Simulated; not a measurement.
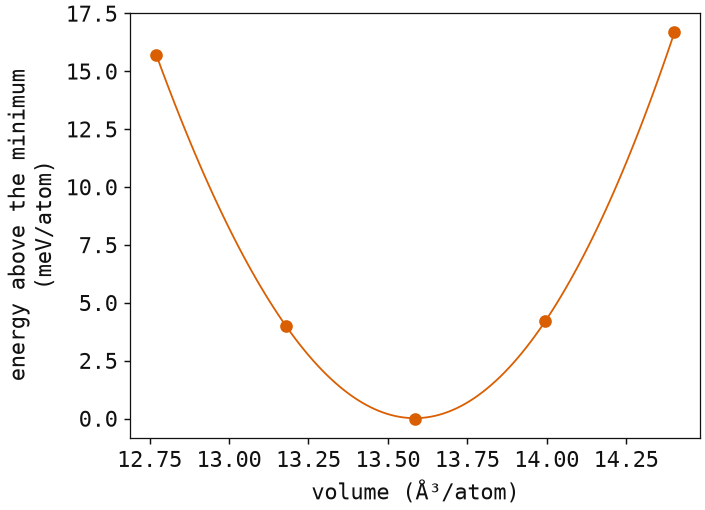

Plotted: energy above the minimum against volume for SiO₂, space group Pccn (No. 56).

Starting cell:
```
CELL_PARAMETERS angstrom
4.71022 0.00000 0.00000
0.00000 8.06137 0.00000
0.00000 0.00000 8.58742
ATOMIC_POSITIONS crystal
Si 0.13966 0.06295 0.15942
Si 0.13966 0.43705 0.65942
Si 0.63966 0.56295 0.84058
Si 0.36034 0.43705 0.15942
Si 0.86034 0.56295 0.34058
Si 0.86034 0.93705 0.84058
Si 0.63966 0.93705 0.34058
Si 0.36034 0.06295 0.65942
O 0.59620 0.05649 0.79653
O 0.59620 0.44351 0.29653
O 0.40380 0.55649 0.70347
O 0.25000 0.25000 0.64014
O 0.09620 0.55649 0.20347
O 0.40380 0.94351 0.20347
O 0.90380 0.05649 0.29653
O 0.00000 0.50000 0.50000
O 0.75000 0.75000 0.35986
O 0.75000 0.75000 0.85986
O 0.90380 0.44351 0.79653
O 0.50000 0.50000 0.00000
O 0.25000 0.25000 0.14014
O 0.09620 0.94351 0.70347
O 0.00000 0.00000 0.00000
O 0.50000 0.00000 0.50000
```

How it was computed, with an electronic-structure code: third-order Birch-Murnaghan fit to density functional energies at scaled volumes of the given relaxed cell, shape and atoms relaxed at each volume (as far as symmetry leaves them free); energies count from the fitted minimum; plane waves with PAW datasets, Γ-centred k mesh. Level: r2SCAN, no spin polarisation.

| setting | value |
| --- | --- |
| wave cutoff | 500 eV |
| k mesh | 6×4×4 |
| occupations | Gaussian |
| smearing width | 0.02 eV |

From this curve and the settings, what does the calculation give for the pressure and gap on the k mesh at the same points?

The pressure falls from 6.15 GPa at volume 12.771 Å³/atom to −6.50 GPa at 14.402 Å³/atom, and changes sign near 13.59 Å³/atom. The gap on the k mesh stays open and runs from 6.517 eV at volume 12.771 Å³/atom to 6.027 eV at 14.402 Å³/atom.

```json
{"volume (Å³/atom)": "12.771", "pressure (GPa)": "6.15", "gap on the k mesh (eV)": "6.517"}
{"volume (Å³/atom)": "13.179", "pressure (GPa)": "3.17", "gap on the k mesh (eV)": "6.459"}
{"volume (Å³/atom)": "13.586", "pressure (GPa)": "0.00", "gap on the k mesh (eV)": "6.350"}
{"volume (Å³/atom)": "13.994", "pressure (GPa)": "-3.29", "gap on the k mesh (eV)": "6.201"}
{"volume (Å³/atom)": "14.402", "pressure (GPa)": "-6.50", "gap on the k mesh (eV)": "6.027"}
```

Caveats: pressure derivative unusual.

Wall time of the runs with 24 atoms in the input, where recorded: r2SCAN cell relaxation, 4.8 min; r2SCAN fixed-volume relaxation (4 runs), 4.6 to 5.6 min each. They ran on 4 threads of Intel Xeon at 2.7 GHz. Launch command: `dft run input.yaml --threads 4 --pin off --max-ram 10240MiB --backend cpu --events-out ev --progress --plain --runs-dir out`. The times give a sense of scale, and aren't a controlled comparison. The hosts were shared, and the program was a development build.
